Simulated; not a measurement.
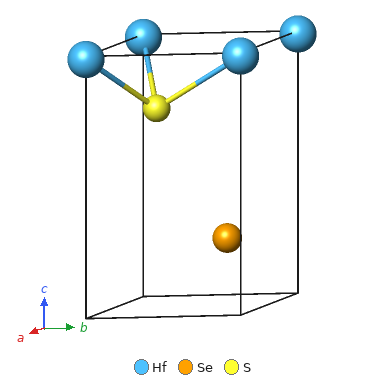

System: HfSeS, space group P3m1 (No. 156). The picture shows the conventional cell.

Starting cell:
```yaml
crystal:
  lattice:
    - [3.70204, 0.00000, 0.00000]
    - [-1.85102, 3.20606, 0.00000]
    - [0.00000, 0.00000, 6.28316]
  atoms:
    - { symbol: Hf, position: [0.00000, 0.00000, 0.98812] }
    - { symbol: Se, position: [0.33333, 0.66667, 0.24248] }
    - { symbol: S, position: [0.66667, 0.33333, 0.76939] }
```

How it was computed, with an electronic-structure code: all-electron LAPW DFT, no spin polarisation; energies at scaled volumes of the given cell, shape and fractions fixed, counted from the fit's minimum, third-order Birch-Murnaghan fit. Level: PBEsol.

- k mesh: 8×8×5
- occupations: Fermi–Dirac
- smearing width: 0.05 eV
- potentials: all electron LAPW, scalar relativistic
- program settings: basis error eV/atom 0.002

Predict the energy and pressure against volume. The volume takes the values 23.37, 23.86, 24.36, 24.86, 25.36, 25.85, 26.35 Å³/atom.

A third-order Birch–Murnaghan fit gives V0 = 24.46 Å³/atom, B0 = 88 GPa and B′ = 4.0. The energy is 14.42 meV/atom at volume 23.37 Å³/atom and 35.45 meV/atom at 26.35 Å³/atom; the lowest computed point is at volume 24.36 Å³/atom (0.11 meV/atom). The pressure falls from 4.41 GPa at volume 23.37 Å³/atom to −5.63 GPa at 26.35 Å³/atom, and changes sign near 24.46 Å³/atom.

```
volume (Å³/atom)  energy (meV/atom)  pressure (GPa)
           23.37              14.42            4.41
           23.86               4.13            2.28
           24.36               0.11            0.36
           24.86               1.75           -1.38
           25.36               8.51           -2.94
           25.85              19.90           -4.36
           26.35              35.45           -5.63
```

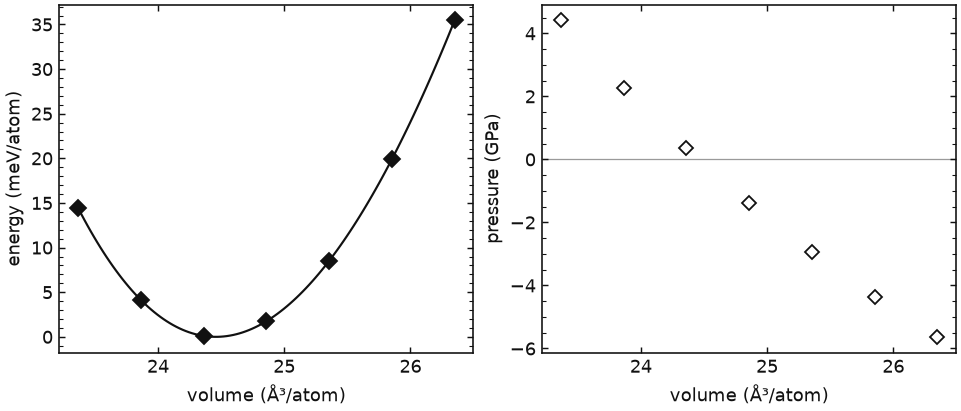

Keep in mind: the atomic fractions, and in a volume scan the shape, are frozen while scaling, which makes layered, chain and framework solids too stiff.

Timing: the PBEsol equation of state behind this (3 atoms in its input) needed 4.5 min of wall time on 2 threads of Arm Neoverse V1. The host was shared, and the program was a development build.
